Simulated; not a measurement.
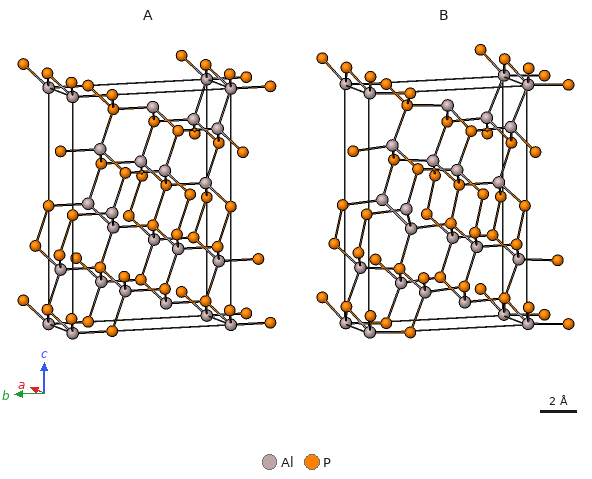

Two geometries of an interface cell of composition AlP, drawn at one scale. One is the start of a relaxation, the other its converged end. The picture is a ball-and-stick view of the cell of the calculation, seen from a free direction.

All numbers below come from DFT PBE, scalar-relativistic, plane waves, PAW. Set-up: plane-wave cutoff 420 eV; k-point mesh 8 × 4 × 2; occupations gaussian; smearing width 0.05 eV; no spin polarisation; cell relaxed at fixed a, b, alpha, beta, gamma; force threshold 0.02 eV/Å; at most 45 steps.

### Which geometry has the lower energy?

Structure B is the relaxed one. Case: antiphase boundary on (2 1 1), species swapped. The largest moves relative to the cell, 0.25 Å, are those of Al atoms. Largest moves by element: Al 0.25 Å, P 0.24 Å. Cell: a unchanged at 3.894 Å, b unchanged at 9.538 Å, c 13.489 → 13.650 Å (+1.2 %). Volume +1.2 %. Some distances before and after: Al–Al 2.385 → 2.615 Å, Al–Al 2.385 → 2.582 Å, P–P 2.385 → 2.233 Å, Al–P 2.385 → 2.445 Å. Among the angles between lasting bonds that change: Al–Al–Al 109.5° → 96.2°, P–P–P 109.5° → 120.6°, P–Al–P 109.5° → 116.7°. The energy falls by 1.307 eV per cell of the calculation in 4 accepted moves (5 points after the start). Largest force component: 1.3 eV/Å at the start, 0.011 eV/Å at the end. The pressure goes from 1.98 to 0.52 GPa. At 1 point the geometry stayed and the basis and grid were re-selected for the new cell (energy shift of 1.4 meV per cell of the calculation at most each time).

Time and hardware: the PBE cell relaxation behind this (24 atoms in its input) took 98 s on 4 threads of Intel Xeon 6975P-C (Granite Rapids), with a peak memory of 1.8 GiB. The command was `dft run input.yaml --threads 4 --pin off --max-ram 11264MiB --backend cpu --events-out ev --progress --plain --runs-dir out`. The host was shared with other jobs. The program was a development build.
